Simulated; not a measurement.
# Zr₂Si: what the fields show

```
Si Zr
1.0
     6.61193    0.00000    0.00000
     0.00000    6.61193    0.00000
     0.00000    0.00000    5.39725
Si Zr
4 8
Cartesian
  0.0000 0.0000 4.0479
  3.3060 3.3060 1.3493
  0.0000 0.0000 1.3493
  3.3060 3.3060 4.0479
  4.4102 1.1042 0.0000
  1.1042 4.4102 2.6986
  2.2018 1.1042 2.6986
  5.5077 4.4102 0.0000
  2.2018 5.5077 0.0000
  5.5077 2.2018 2.6986
  1.1042 2.2018 0.0000
  4.4102 5.5077 2.6986
```

Space group I4/mcm; not relaxed (largest force 0.8 eV/Å); computed pressure about −4 GPa in this cell.

Computed with an electronic-structure code, DFT, PAW plane waves, PBEsol, spin-orbit.

In a PAW calculation such maps are meaningful between the atoms, not at the nuclei.

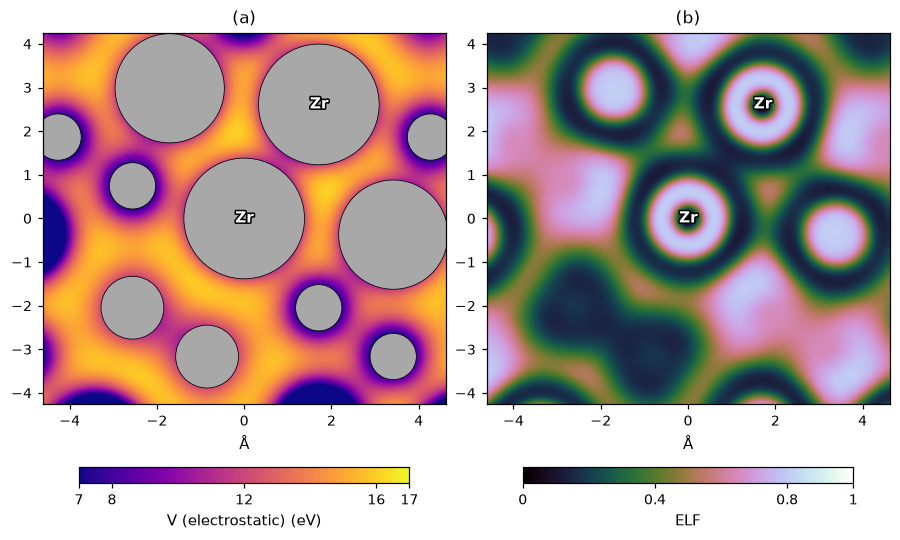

Figure 1. (a) electrostatic potential energy of an electron; (b) electron localisation function on the (111) plane of the conventional cell. Grey discs cover the atomic cores in the potential map.

### Read the bonding off the picture.

Atoms in the plane: Zr.
Atoms just off the plane (Si, 0.9 Å away and Zr, 0.6 Å away) can leave unmarked features too.
Zr–Zr (3.12 Å): the ELF is about 0.15 at the midpoint: no shared electron pair shows on this line.
The features right at Zr lie inside the PAW spheres, where the map follows smoothed inner orbitals and isn't to be read closely.
Outside the cores the potential energy rises away from the atoms and is highest about 1.9 Å from the nearest atoms; its zero is arbitrary.

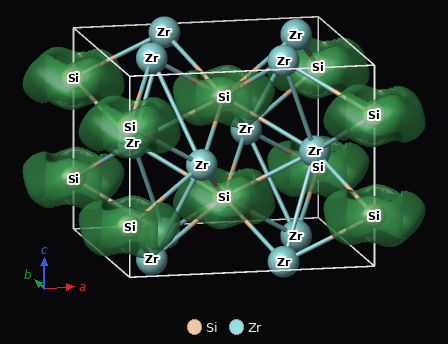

Figure 2. Isosurface of the ELF at 0.7 (green), seen slightly off an axis. Core shells are left out. Sticks mark near contacts.

### What do the ELF domains correspond to?

The ELF exceeds this value in four regions wrapped around Si (the valence shell of each), counted in one cell of 12 atoms. Regions shared between cells count once. Profiles from the grid: Zr–Si (2.81 Å): the ELF peaks at about 0.70 in the valence shell of Si, 0.9 Å from its nucleus, and is about 0.30 at the midpoint. Zr–Zr (3.11 Å): the ELF is about 0.20 at the midpoint: no shared electron pair shows on this line.

### Does the calculation give a band gap?

It has no gap at the Fermi level at this level of theory.

### What Bader charges does the calculation give?

Electrons move from Zr towards Si. Bader charges: Si −1.50 and Zr +0.75 e.

Cost: the run behind this (6 atoms in its input) needed 3 min (wall time) on 2 threads (processor not recorded). The program was a development build.
